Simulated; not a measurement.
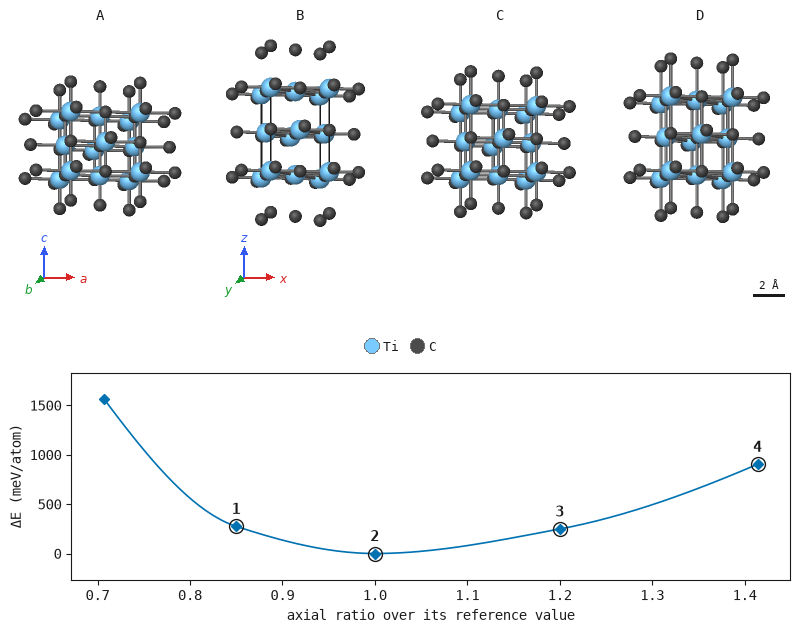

A scan of solid TiC (Fm-3m): the ratio of the cell's length along z to its lengths across, counted as 1 for the reference, is changed at fixed volume (a tetragonal or Bain path), with the atoms kept at their fractional coordinates. x, y and z are the Cartesian axes of the input. The frames are shuffled; the numbered points of the plot belong to them. Style: ball-and-stick. Shown: the conventional cell (4 times the calculation's cell), along the b axis, with a slight tilt. Lengths and directions refer to the drawn axes.

Level of theory: DFT r2SCAN, scalar-relativistic, plane waves, PAW. Set-up: plane-wave cutoff 500 eV; k-point mesh 26 × 26 × 26; occupations gaussian; smearing width 0.15 eV; no spin polarisation. Energies (free energies at the smearing named) are counted from the relaxed crystal.

> Which frame belongs to which numbered point?

Point 1 is frame A (the relative ratio 0.85, 275 meV/atom); 2 is frame C (the relative ratio 1.00, 0 meV/atom); 3 is frame D (the relative ratio 1.20, 248 meV/atom); 4 is frame B (the relative ratio 1.414, 903 meV/atom). The lowest computed point lies at the relative ratio 1.00 (0 meV/atom). The end points stand at 1564 meV/atom (0.707) and 903 meV/atom (1.414). The distortion takes the space group from Fm-3m to I4/mmm. At the relative ratio 1.414 the cell of the drawing goes a 4.328 → 3.856 Å, b 4.328 → 3.856 Å, c 4.328 → 5.452 Å.

Time and hardware: 5 of the runs behind this (r2SCAN single point; inputs of 2 atoms) took 39 s to 2 min of wall time each (median 84 s), on one thread of Intel Xeon at 2.5 GHz (Skylake/Cascade Lake). Launch command: `dft run input.yaml --threads 1 --pin off --max-ram 2560MiB --backend cpu --events-out ev --progress --plain --runs-dir out`. The hosts were shared, so the times are rough. The program was a development build.
